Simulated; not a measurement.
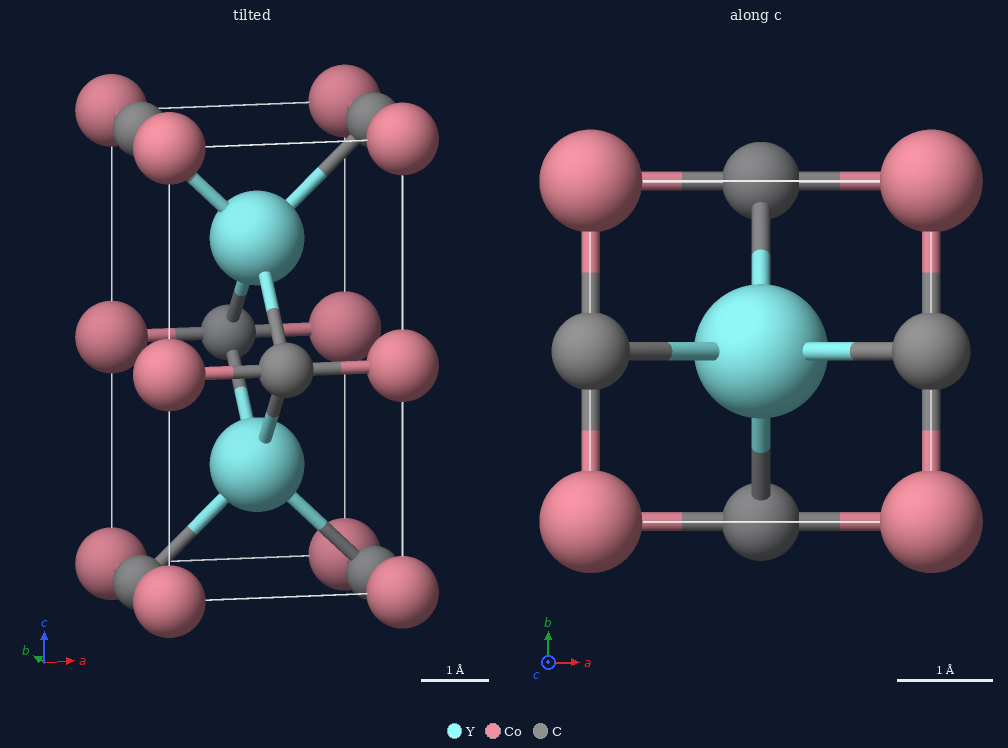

The crystal in a ball-and-stick representation, seen slightly off an axis and along the c axis. The frame is the conventional unit cell; atoms at its boundary are shown with their periodic copies.

Size of the cell: a = 3.62 Å, b = 3.62 Å, c = 6.92 Å, α = 90.00°, β = 90.00°, γ = 90.00°.

Bonds shown: C–Co up to 2.28 Å, C–Y up to 3.16 Å (cut-off distances).

What composition does the cell have?

Answer. YCoC. The cell holds 2 Y, 2 Co, 2 C, counting shared atoms by their share.

Give the space group.

Answer. P4_2/mmc (No. 131), with Y on 2f, Co on 2a and C on 2c.

How do the bonded atoms link up through the crystal?

Answer. The bonds build a three-dimensional framework.

The initial geometry was a structure listed in the Materials Project. This is the structure after a relaxation with DFT PBE, scalar-relativistic, plane waves, PAW.

Cost: the PBE cell relaxation behind this (6 atoms in its input) needed 4.8 min (wall time) on 2 threads of AMD EPYC (Zen 3), with a peak memory of 0.74 GiB. The host was shared with other jobs. The program was a development build.
